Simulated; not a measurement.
Read the following structure.

```
C
1.0
     2.35205    0.00000    0.00000
    -1.17603    2.04147    0.00836
     0.00000    0.03350    8.42731
C
2
Direct
  0.32897 0.65793 0.49331
  0.67103 0.34207 0.50669
```

Interpret the file: composition, symmetry and coordination.

The element is carbon. The cell holds two atoms. C bonds to three C in a trigonal planar arrangement at 1.35 to 1.40 Å. The contacts within bonding distance build C layers parallel to (001).

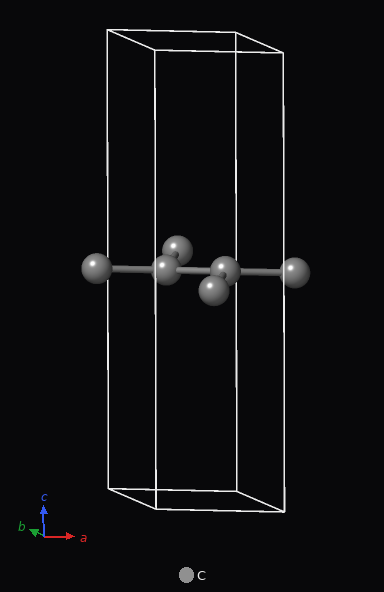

The figure gives a ball-and-stick picture of the atoms, viewed slightly off an axis. The wireframe shows the simulation cell. Atoms just outside the outline that bond to atoms inside are added. Colours: carbon grey.

The model was built from a structure listed in the Materials Project. The cell was then strained or its atoms displaced on purpose. A calculation with the program used it as input.

At this level of theory the cell isn't at rest (compressed, at 17 GPa and force components up to 2.5 eV/Å), so its distances can differ from those at equilibrium, the more so the softer the solid.

The PBEsol single point behind this (2 atoms in its input) needed 21 s of wall time on one thread (processor not recorded). The command was `dft run input.yaml --threads 1 --pin off --max-ram 1331MiB --backend cpu --events-out ev --progress --plain --runs-dir out`. The program was a development build.
